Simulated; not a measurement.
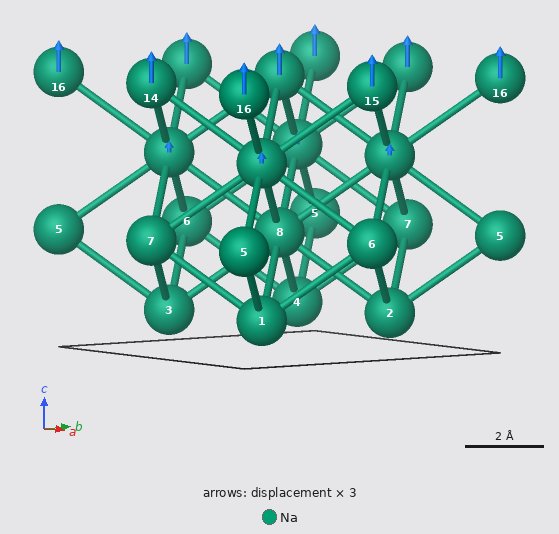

This is a constrained relaxation of a slab of composition Na (cut from the Im-3m phase). The starting structure is drawn; blue arrows show the displacements, magnified 3 times.

Style: ball-and-stick. Shown: the cell of the calculation, outlined in the plane, without the vacuum (origin shifted), from a free direction.

Case: clean slab, lower planes held. The slab is the (1 0 0) face of Na. 8 atoms are held fixed.

The calculation used DFT PBE+D3(BJ), scalar-relativistic, plane waves, PAW. Set-up: plane-wave cutoff 420 eV; k-point mesh 3 × 3 × 1; occupations gaussian; smearing width 0.1 eV; no spin polarisation; dipole correction; atoms relaxed in a fixed cell; force threshold 0.03 eV/Å; at most 70 steps.

Q: What happened in the run?

A: After 3 geometry steps the energy has fallen by 43.9 meV per cell of the calculation. Largest force component left free by the constraints: 0.093 eV/Å at the start, 0.0017 eV/Å at the end. The largest moves, 0.28 Å, are those of Na atoms. The lattice vectors keep their values. Near-neighbour distances that change, for instance: Na–Na 3.532 → 3.636 Å, Na–Na 3.532 → 3.591 Å. Among the angles between lasting bonds that change: Na–Na–Na 109.5° → 104.9°, Na–Na–Na 70.5° → 68.2°.

Time and hardware: a run of the PBE+D3(BJ) relaxation behind this (16 atoms in its input) needed 45 s (wall time) on 4 threads of Arm Neoverse V1, with a peak memory of 1.9 GiB. The command was `dft run input.yaml --threads 4 --pin off --max-ram 10240MiB --backend cpu --events-out ev --progress --plain --runs-dir out`. The host was shared, and the program was a development build.
